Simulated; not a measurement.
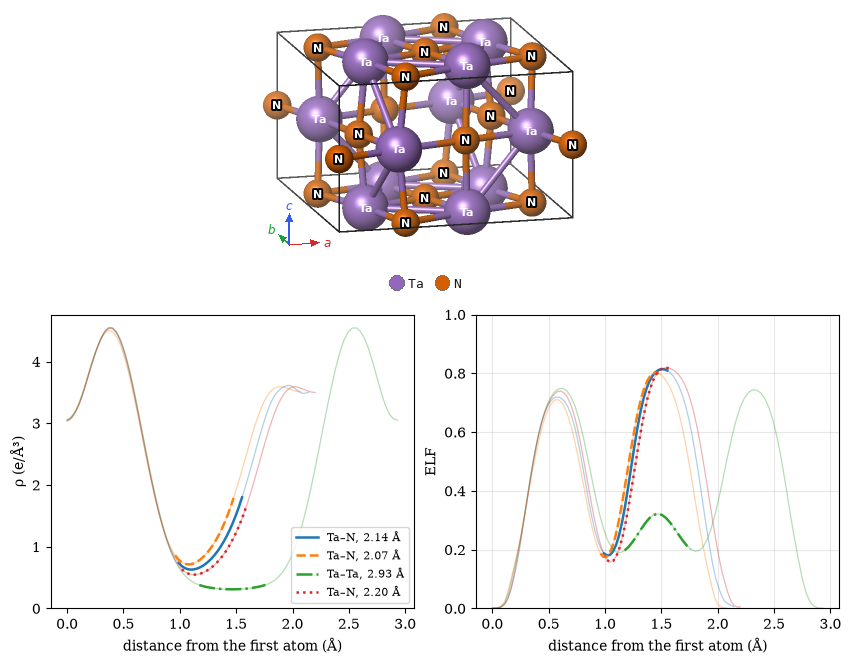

The picture shows: Ta₄N₅. Valence charge density (pseudo) and electron localisation function along straight lines between neighbouring atoms. Thin, pale parts lie inside the atomic spheres. The structure is drawn too.

Space group I4/m; a cell that goes back to a database of computed crystals (as listed there, or changed since), not necessarily the ambient phase; computed without spin polarisation.

All numbers below come from an electronic-structure code, DFT r2SCAN, scalar-relativistic, plane waves, PAW.

In a PAW calculation such maps are meaningful between the atoms, not at the nuclei.

```yaml
crystal:
  lattice:
    - [6.86541, 0.00000, 0.00000]
    - [0.00000, -6.86541, 0.00000]
    - [0.00000, 0.00000, -4.26376]
  atoms:
    - { symbol: Ta, position: [0.10561, 0.71706, 0.50000] }
    - { symbol: Ta, position: [0.60561, 0.21706, 0.00000] }
    - { symbol: Ta, position: [0.28294, 0.10561, 0.50000] }
    - { symbol: Ta, position: [0.78294, 0.60561, 0.00000] }
    - { symbol: Ta, position: [0.71706, 0.89439, 0.50000] }
    - { symbol: Ta, position: [0.21706, 0.39439, 0.00000] }
    - { symbol: Ta, position: [0.39439, 0.78294, 0.00000] }
    - { symbol: Ta, position: [0.89439, 0.28294, 0.50000] }
    - { symbol: N, position: [0.00000, 0.00000, 0.50000] }
    - { symbol: N, position: [0.50000, 0.50000, 0.00000] }
    - { symbol: N, position: [0.80852, 0.59170, 0.50000] }
    - { symbol: N, position: [0.30852, 0.09170, 0.00000] }
    - { symbol: N, position: [0.40830, 0.80852, 0.50000] }
    - { symbol: N, position: [0.90830, 0.30852, 0.00000] }
    - { symbol: N, position: [0.09170, 0.69148, 0.00000] }
    - { symbol: N, position: [0.59170, 0.19148, 0.50000] }
    - { symbol: N, position: [0.19148, 0.40830, 0.50000] }
    - { symbol: N, position: [0.69148, 0.90830, 0.00000] }
```

**Compare the contacts.**

Ta–N (2.14 Å): ρ at the midpoint is about 0.64 e/Å³; the ELF peaks at about 0.80 in the valence shell of N, 0.6 Å from its nucleus, and is about 0.20 at the midpoint (no shared electron pair shows on this line).
Ta–N (2.07 Å): the density is about 0.73 e/Å³ at the midpoint; the ELF peaks at about 0.80 in the valence shell of N, 0.6 Å from its nucleus, and drops to about 0.20 between the two atoms (no shared electron pair shows on this line).
Ta–Ta (2.93 Å): the density is about 0.31 e/Å³ at the midpoint; the ELF is about 0.30 at the midpoint.
Ta–N (2.20 Å): the density is about 0.55 e/Å³ at the midpoint; the ELF peaks at about 0.80 in the valence shell of N, 0.7 Å from its nucleus, and is about 0.20 at the midpoint: no localised pair shows between them.

Run time: the r2SCAN single point behind this (9 atoms in its input) took 99 s of wall time on 2 threads of AMD EPYC 9R45 (Zen 5), with a peak memory of 2.2 GiB. The command was `dft run input.yaml --threads 2 --pin off --max-ram 5120MiB --backend cpu --events-out ev --progress --plain --runs-dir out`. The host was shared, so the time is rough. The program was a development build.
